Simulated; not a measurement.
Consider TiAl (slab).

Input

```
crystal:
  lattice:
    - [3.9332707215, 0.0, 0.0]
    - [0.0, 4.0077470614, 0.0]
    - [0.0, 0.0, 17.28362793]
  atoms:
    - { symbol: Ti, position: [0.5, 0.0, 0.4339366729] }
    - { symbol: Al, position: [0.0, 0.5, 0.4458084349] }
    - { symbol: Al, position: [0.5, 0.5, 0.5541915651] }
    - { symbol: Ti, position: [0.0, 0.0, 0.5660633271] }
basis:
  ecutwfc: 420
kpoints:
  mp_grid: { grid: [9, 9, 1] }
hamiltonian:
  xc: pbe
scf:
  occupations: { method: gaussian, width: 0.1 }
output:
  forces: true
  stress: true
  eigenvalues: true
  write_density: true
  write_potential: true
  elf: true
  volumetric_format: npy
efield:
  axis: 3
  dipole_correction: true
  ramp_width: 0.04
```

Command:

```sh
dft run input.yaml --threads 1 --pin off --max-ram 2560MiB --backend cpu --events-out ev --progress --plain --runs-dir out
```

Changed on purpose from its base cell (repeats removed: 1); not relaxed (largest force 0.8 eV/Å); computed without spin polarisation.

All numbers below come from DFT PBE, scalar-relativistic, plane waves, PAW.

> What can the converged valence pseudo-density and electron localisation function tell about the bonding?

Ti–Al (2.82 Å): ρ is about 0.21 e/Å³ halfway; the ELF is about 0.40 at the midpoint.

> Does the calculation give a band gap?

It has no gap at the Fermi level in this calculation.

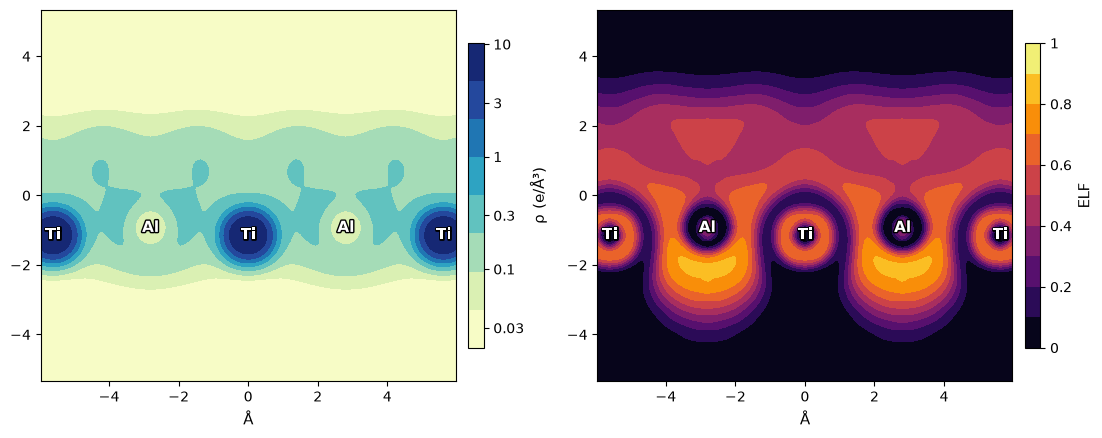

Computed valence pseudo-density and electron localisation function on the (11̄0) plane of the calculation cell, a cut from vacuum to vacuum, in this order. 

Timing: a run of the PBE single point behind this (4 atoms in its input) took 17 s of wall time on one thread of Arm Neoverse V1, with a peak memory of 0.43 GiB. The host was shared, and the program was a development build.
